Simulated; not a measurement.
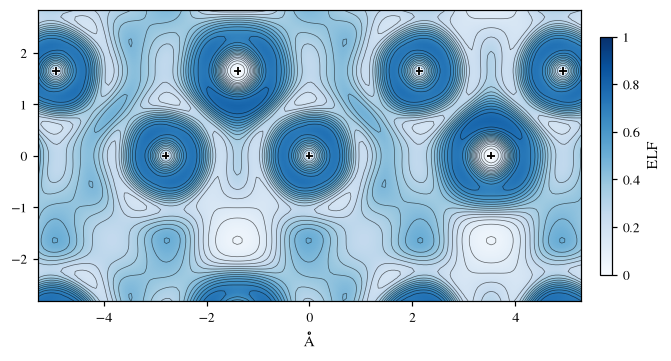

The ELF on a plane through atoms (crosses mark nuclei in the plane).

Theory: Kohn-Sham DFT of a periodic cell, PBEsol, built-in PAW.

Candidates:
A. Re₂C, a = 2.86 Å, b = 2.86 Å, c = 9.86 Å, α = 90.00°, β = 90.00°, γ = 120.00°. Space group P6₃/mmc; a cell that goes back to a database of computed crystals (as listed there, or changed since), not necessarily the ambient phase; computed pressure about −8 GPa in this cell.
B. YbB₆, a = 4.10 Å, b = 4.10 Å, c = 4.10 Å, α = 90.00°, β = 90.00°, γ = 90.00°. Space group Pm-3m; no Hubbard U on the f states and no spin–orbit coupling; the program warned that a starting moment wasn't kept; spin-polarised, but the moments vanished.
C. MoS₂, a = 3.12 Å, b = 3.12 Å, c = 33.78 Å, α = 90.00°, β = 90.00°, γ = 120.00°. Space group P-3m1; a cell that goes back to a database of computed crystals (as listed there, or changed since), not necessarily the ambient phase; not relaxed (largest force 1.0 eV/Å); computed pressure about 5 GPa in this cell.

Which candidate gave the map?

Candidate A: Re₂C on the (110) plane of the conventional cell, which holds Re and C. Re–C (2.16 Å): the ELF peaks at about 0.80 in the valence shell of C, 0.7 Å from its nucleus, and is about 0.30 at the midpoint. Re–Re (2.70 Å): the ELF is about 0.50 at the midpoint.

Wall-clock times: PBEsol single point (2 runs, 6 to 12 atoms), 3.6 to 6.7 s each on 1 to 4 threads; PBEsol cell relaxation (7 atoms), 12 s on 4 threads. They ran on Intel Xeon Platinum 8375C (Ice Lake) or Intel Xeon at 2.3 GHz. Each time covers all that its run computed. The hosts were shared, so the times are rough. The program was a development build.
